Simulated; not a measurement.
# Zn₁₈SO₁₇ (cell with a defect): what the fields show

Input

```
crystal:
  lattice:
    - [-1.0e-10, -5.680065669, -5.2931776513]
    - [-4.9190811645, 2.8400328345, -5.2931776513]
    - [4.9190811645, 2.8400328344, -5.2931776513]
  atoms:
    - { symbol: Zn, position: [0.388688156, 0.0553548227, 0.0553548227] }
    - { symbol: Zn, position: [0.0553548227, 0.388688156, 0.0553548227] }
    - { symbol: Zn, position: [0.388688156, 0.7220214894, 0.388688156] }
    - { symbol: Zn, position: [0.388688156, 0.388688156, 0.7220214894] }
    - { symbol: Zn, position: [0.0553548227, 0.0553548227, 0.388688156] }
    - { symbol: Zn, position: [0.7220214894, 0.7220214894, 0.0553548227] }
    - { symbol: Zn, position: [0.7220214894, 0.388688156, 0.388688156] }
    - { symbol: Zn, position: [0.0553548227, 0.7220214894, 0.7220214894] }
    - { symbol: Zn, position: [0.7220214894, 0.0553548227, 0.7220214894] }
    - { symbol: Zn, position: [0.4442437116, 0.4442437116, 0.1109103782] }
    - { symbol: Zn, position: [0.1109103782, 0.7775770449, 0.1109103782] }
    - { symbol: Zn, position: [0.4442437116, 0.1109103782, 0.4442437116] }
    - { symbol: Zn, position: [0.4442437116, 0.7775770449, 0.7775770449] }
    - { symbol: Zn, position: [0.1109103782, 0.4442437116, 0.4442437116] }
    - { symbol: Zn, position: [0.7775770449, 0.1109103782, 0.1109103782] }
    - { symbol: Zn, position: [0.7775770449, 0.7775770449, 0.4442437116] }
    - { symbol: Zn, position: [0.1109103782, 0.1109103782, 0.7775770449] }
    - { symbol: Zn, position: [0.7775770449, 0.4442437116, 0.7775770449] }
    - { symbol: S, position: [0.2623196218, 0.9289862884, 0.9289862884] }
    - { symbol: O, position: [0.9289862884, 0.2623196218, 0.9289862884] }
    - { symbol: O, position: [0.2623196218, 0.5956529551, 0.2623196218] }
    - { symbol: O, position: [0.2623196218, 0.2623196218, 0.5956529551] }
    - { symbol: O, position: [0.9289862884, 0.9289862884, 0.2623196218] }
    - { symbol: O, position: [0.5956529551, 0.5956529551, 0.9289862884] }
    - { symbol: O, position: [0.5956529551, 0.2623196218, 0.2623196218] }
    - { symbol: O, position: [0.9289862884, 0.5956529551, 0.5956529551] }
    - { symbol: O, position: [0.5956529551, 0.9289862884, 0.5956529551] }
    - { symbol: O, position: [0.3178751773, 0.3178751773, 0.984541844] }
    - { symbol: O, position: [0.984541844, 0.6512085106, 0.984541844] }
    - { symbol: O, position: [0.3178751773, 0.984541844, 0.3178751773] }
    - { symbol: O, position: [0.3178751773, 0.6512085106, 0.6512085106] }
    - { symbol: O, position: [0.984541844, 0.3178751773, 0.3178751773] }
    - { symbol: O, position: [0.6512085106, 0.984541844, 0.984541844] }
    - { symbol: O, position: [0.6512085106, 0.6512085106, 0.3178751773] }
    - { symbol: O, position: [0.984541844, 0.984541844, 0.6512085106] }
    - { symbol: O, position: [0.6512085106, 0.3178751773, 0.6512085106] }
  host:
    lattice:
      - [3.279387443, 0.0, 0.0]
      - [-1.6396937215, 2.8400328345, 0.0]
      - [0.0, 0.0, 5.2931776513]
    atoms:
      - { symbol: Zn, position: [0.6666666667, 0.3333333333, 0.5006021986] }
      - { symbol: Zn, position: [0.3333333333, 0.6666666667, 0.0006021986] }
      - { symbol: O, position: [0.6666666667, 0.3333333333, 0.8797078014] }
      - { symbol: O, position: [0.3333333333, 0.6666666667, 0.3797078014] }
basis:
  ecutwfc: 420
  xc_grid: 2
kpoints:
  mp_grid: { grid: [2, 2, 2], shift: [0.5, 0.5, 0.5] }
hamiltonian:
  xc: pbe
scf:
  occupations: { method: gaussian, width: 0.02 }
output:
  forces: true
  stress: false
  eigenvalues: true
  charged_corrections: { defect_position: [0.26231962, 0.92898629, 0.92898629] }
  write_density: true
  write_potential: true
  elf: true
  volumetric_format: npy
relax:
  adjacent_minimum: "off"
  f_tol: 0.03
  max_steps: 40
```

Command:

```sh
dft run input.yaml --threads 8 --pin off --max-ram 16384MiB --backend cpu --events-out ev --progress --plain --runs-dir out
```

The fields are those of the run's last geometry, not of the input's.

All numbers below come from an electronic-structure code, DFT PBE, scalar-relativistic, plane waves, PAW.

Core electrons are frozen (PAW), and the valence fields are smoothed inside the atomic spheres.

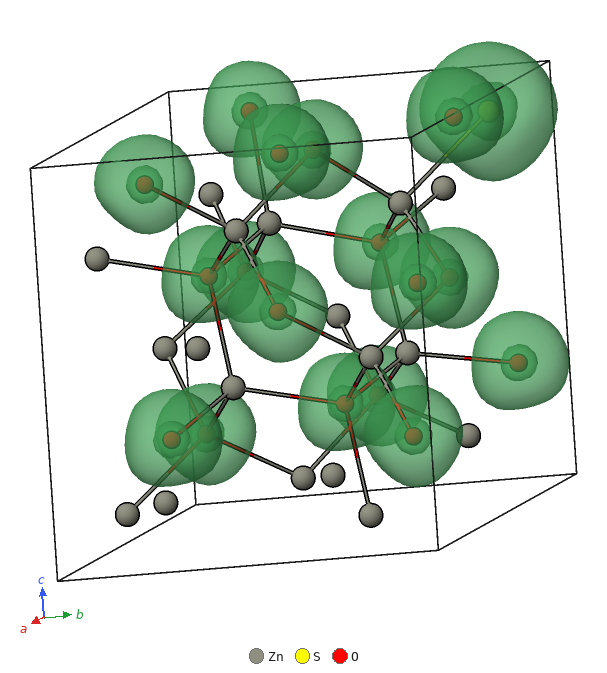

Figure 1. Isosurface of the ELF at 0.65 (green), seen slightly off an axis. Core shells and regions of very low density are left out. Sticks mark near contacts.

Q: Identify the bonds, lone pairs and shells in this picture.

A: The ELF exceeds this value in 17 regions wrapped around O (the valence shell of each) and one region wrapped around S (its valence shell), counted in one cell of 36 atoms. Regions shared between cells count once. Profiles from the grid: Zn–O (1.97 Å): the ELF peaks at about 0.85 in the valence shell of O, 0.6 Å from its nucleus, and is about 0.25 at the midpoint; no localised pair shows between them. Zn–S (2.24 Å): the ELF peaks at about 0.90 in the valence shell of S, 0.8 Å from its nucleus, and is about 0.55 at the midpoint.

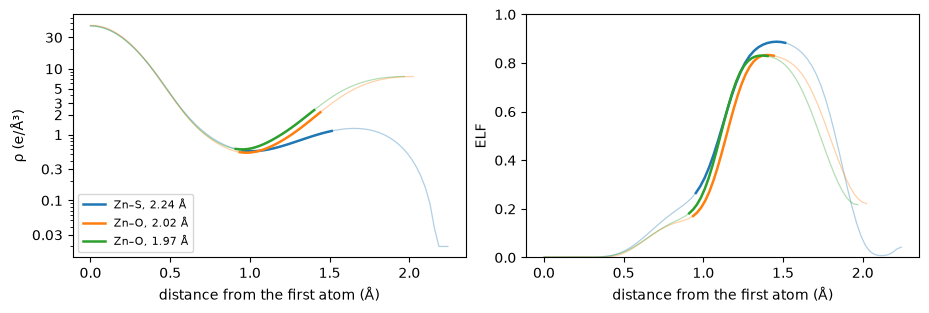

Figure 2. Valence charge density (pseudo) and electron localisation function along straight lines between neighbouring atoms. Thin, pale parts lie inside the atomic spheres.

Q: What can be read from the curves?

A: Zn–S (2.24 Å): ρ at the midpoint is about 0.6 e/Å³; the ELF peaks at about 0.90 in the valence shell of S, 0.8 Å from its nucleus, and is about 0.55 at the midpoint.
Zn–O (2.02 Å): ρ at the midpoint is about 0.54 e/Å³; the ELF peaks at about 0.85 in the valence shell of O, 0.6 Å from its nucleus, and is about 0.25 at the midpoint; no localised pair shows between them.
Zn–O (1.97 Å): ρ at the midpoint is about 0.6 e/Å³; the ELF peaks at about 0.85 in the valence shell of O, 0.6 Å from its nucleus, and is about 0.25 at the midpoint (no shared electron pair shows on this line).

Q: Metal or insulator at this level of theory?

A: It is gapped, with a Kohn–Sham gap of 2.0 eV at the computed k-points (the band edges may lie off the mesh, which would make the gap smaller).

The PBE relaxation behind this (36 atoms in its input) took 32 s of wall time on 8 threads of Arm Neoverse V1, with a peak memory of 1.2 GiB. The machine was shared with other jobs. The program was a development build.
